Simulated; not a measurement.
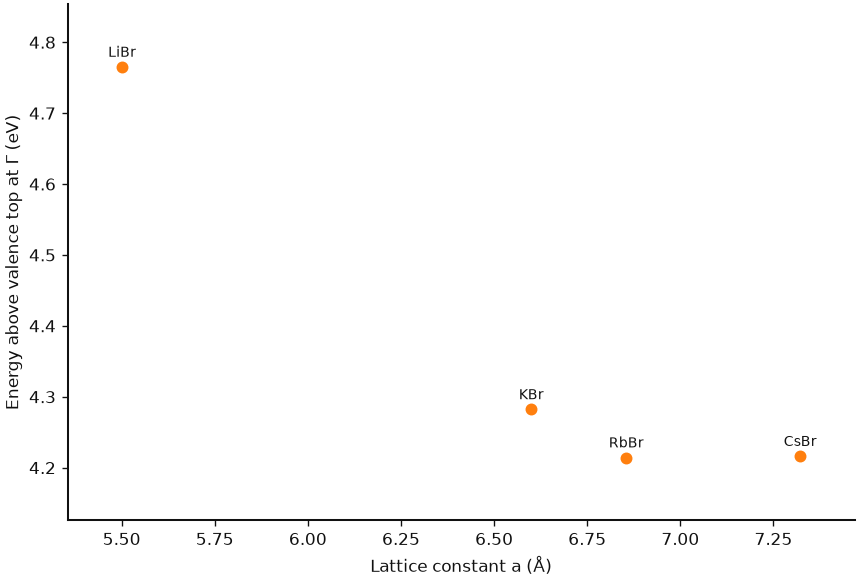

Lowest conduction level at Γ, counted from the valence-band top at Γ, for four rocksalt crystals against the lattice constant, each in its database cell. All by the program with PBEsol, without spin-orbit coupling, no moments; potentials: built-in PAW (LiBr and KBr); built-in PAW set (RbBr and CsBr).

Q: How does the value at Γ change from Li to Cs?

A: LiBr 4.76, KBr 4.28, RbBr 4.21 and CsBr 4.22 eV: it falls by 0.55 eV overall, and KBr and RbBr and RbBr and CsBr lie too close to rank.

| compound | a (Å) | k mesh | Γ (eV) |
| --- | --- | --- | --- |
| LiBr | 5.501 | 8×8×8 | 4.76 |
| KBr | 6.600 | 7×7×7 | 4.28 |
| RbBr | 6.855 | 6×6×6 | 4.21 |
| CsBr | 7.322 | 6×6×6 | 4.22 |

The PAW data sets were made with another functional. LDA, GGA and most meta-GGA functionals understate gaps. Spin-orbit coupling is left out, which matters for Cs and Br. The usual form of CsBr is CsCl-type. The cells aren't all at rest for this functional, so they lie at different pressures.

Run times: 4 timed runs behind this (inputs of 2 atoms) took 1 to 10 s of wall time each, on 1 to 2 threads of Arm Neoverse V1 or Intel Xeon at 2.3 GHz (where recorded). Some hosts were shared, so the times are rough. The program was a development build.
